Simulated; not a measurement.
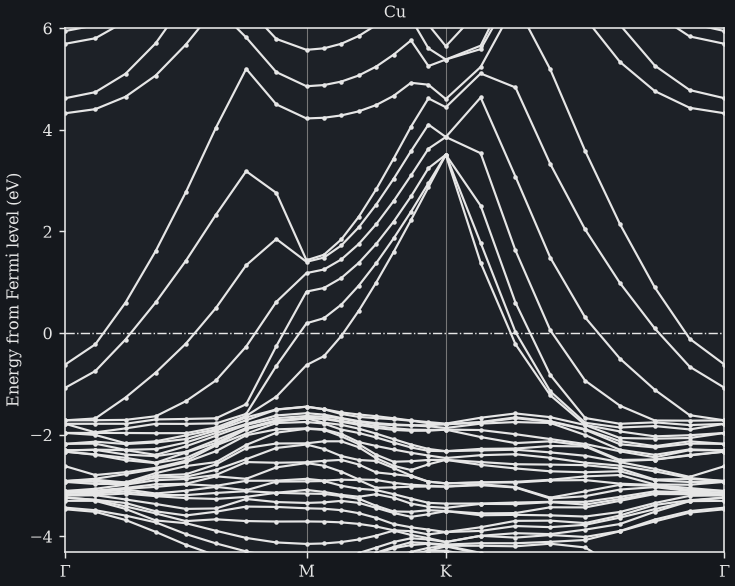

Band structure. Energies are counted from the Fermi level.

The material is a slab of Cu, 6 atoms in the cell.

Computed with an electronic-structure code: LDA, all-electron LAPW, no spin polarisation, no spin-orbit coupling, 12×12×2 k mesh, Fermi-Dirac smearing of 0.05 eV.

Q: Is there a gap at the Fermi level?

A: A metal: 7 bands cross the Fermi level along this path.

Q: Which levels at M lie nearest to the Fermi level?

A: At M the nearest levels lie 0.63 eV below and 0.19 eV above the Fermi level.

Bands are joined in order of energy, so crossings between the computed points show as kinks or gaps.

Timing: the LDA band structure behind this (6 atoms in its input) needed 39 s (wall time) on 4 threads of AMD EPYC 7R43 (Zen 3), with a peak memory of 0.98 GiB. The host was shared with other jobs. The program was a development build.
